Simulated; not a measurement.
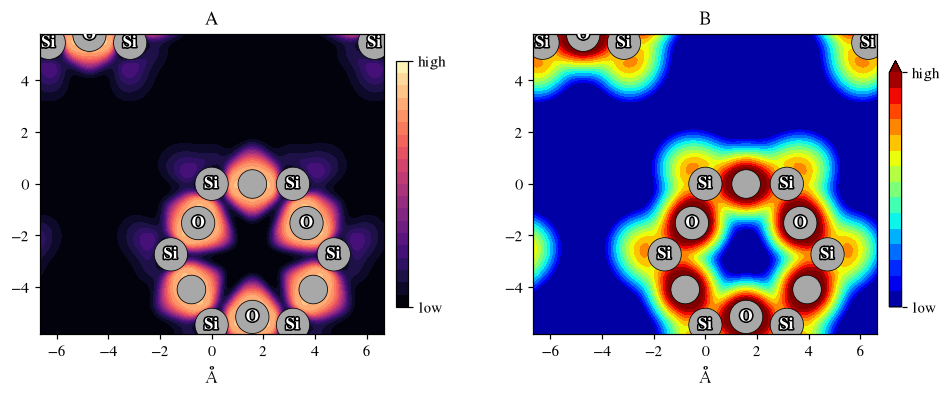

SiO₂: 2 fields on the (111) plane of the conventional cell, with unlabelled colour scales. Grey discs cover the atomic cores.

Space group I-43m; a cell that goes back to a database of computed crystals (as listed there, or changed since), not necessarily the ambient phase.

These are results of DFT, r2SCAN, plane-wave PAW, default files, scalar-relativistic, not measurements.

Match the panels to the quantities (electron localisation function and valence pseudo-density).

Answer. Panel A: electron localisation function. Panel B: valence pseudo-density. From the grid: Si–O (1.61 Å): ρ at the midpoint is about 1.3 e/Å³; the ELF peaks at about 0.85 between the atoms (a shared but strongly polarised pair).

The run behind this (18 atoms in its input) took 54 s of wall time on 4 threads of Arm Neoverse V1, with a peak memory of 1.6 GiB. The host was shared with other jobs. The program was a development build.
